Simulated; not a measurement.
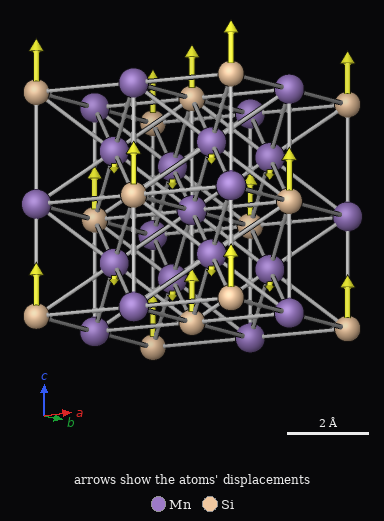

One vibrational mode of crystalline Mn3Si at the zone centre. The yellow arrows give the relative displacements of the atoms. A ball-and-stick model of the conventional cell (4 times the calculation's cell), seen from a free direction. Lengths and directions refer to the drawn axes.

The calculation used DFT PBE, scalar-relativistic, plane waves, PAW. (plane-wave cutoff 420 eV; k-point mesh 14 × 14 × 14; occupations gaussian; smearing width 0.2 eV; collinear spin)

The frequencies depend somewhat on the k-mesh and the smearing.

> What mode is this, and where does it lie in the spectrum?

This is the T₁u mode (triply degenerate; one member of the set is drawn) at 346 cm⁻¹, the highest optical level, infrared-active by symmetry. The Mn (4b) atoms hardly move; the Si sublattice moves against the Mn (8c) sublattice, along c; the kinetic energy is shared as Si 80 %, Mn 20 %. The crystal is a metal, so free carriers screen the infrared response.

Run time: the PBE phonon run behind this took 16 min of wall time on one thread of Intel Xeon at 2.5 GHz (Skylake/Cascade Lake), with a peak memory of 1.6 GiB. The host was shared, and the program was a development build.
